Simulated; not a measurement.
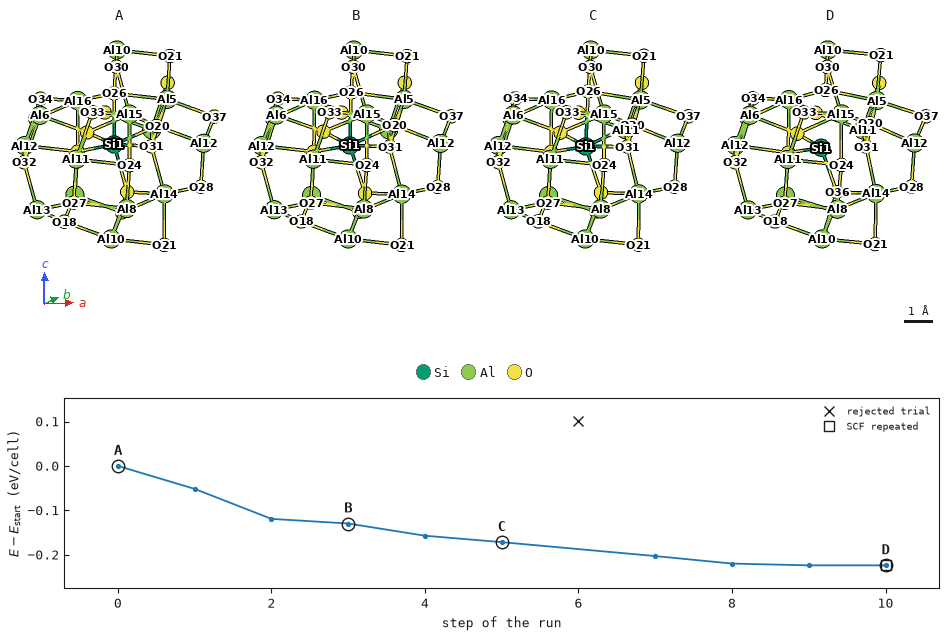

Frames of a relaxation of a defect cell of composition Al15SiO24, marked on the history of the run. Style: ball-and-stick. Shown: the atoms within 4.2 Å of the atom that moves most (axes of the cell of the calculation (origin shifted)), slightly off an axis.

The calculation used DFT PBEsol, scalar-relativistic, plane waves, PAW. Set-up: plane-wave cutoff 420 eV; k-point mesh 2 × 2 × 2; occupations gaussian; smearing width 0.02 eV; mesh shifted by (0.5, 0.5, 0.5); collinear spin; atoms relaxed in a fixed cell; force threshold 0.03 eV/Å; at most 40 steps.

Question: What happens along the run?

Answer: The atom that moves furthest is the Si atom (0.19 Å along [−1 −1 −1]). Largest moves by element: Si 0.19 Å, O 0.15 Å, Al 0.07 Å. The cell doesn't change. Near-neighbour distances that change, for instance: O–Si 1.974 → 2.255 Å, O–Si 1.861 → 1.767 Å, Al–O 1.974 → 2.059 Å, Al–O 1.861 → 1.802 Å. Bond angles that change, for instance: O–Al–O 79.7° → 88.4°, O–Al–O 164.2° → 172.2°, O–Si–O 101.2° → 105.6°. Over 8 accepted moves (10 points after the start) the energy falls by 0.224 eV per cell of the calculation. Largest force component: 0.56 eV/Å at the start, 0.028 eV/Å at the end. The line search rejected the trial step at point 6 of the run, counted from 0. 1 step only repeated the SCF at the same geometry. Cost: 110 s on 8 threads of Arm Neoverse N1, with other jobs on the host, peak memory 1.2 GiB. From step 0 to 3: the Si atom moves most (0.06 Å), energy −0.130 eV per cell of the calculation. From step 3 to 5: the Si atom moves most (0.06 Å), energy −42.0 meV per cell of the calculation. From step 5 to 10: the Si atom moves most (0.07 Å), energy −52.3 meV per cell of the calculation.

```csv
step,"E − E(0), meV/atom","largest force component, eV/Å",note
0,0.00,0.5633,
1,-1.29,0.4664,
2,-2.98,0.2363,
3,-3.24,0.1886,
4,-3.93,0.2036,
5,-4.29,0.1847,
6,2.54,1.9045,rejected
7,-5.08,0.3509,
8,-5.50,0.1127,
9,-5.60,0.0281,
10,-5.60,0.0281,"same geometry, SCF repeated"
```

Limits of the set-up: the periodic images lie only 7.0 Å apart, so the values are limited by the cell's size.
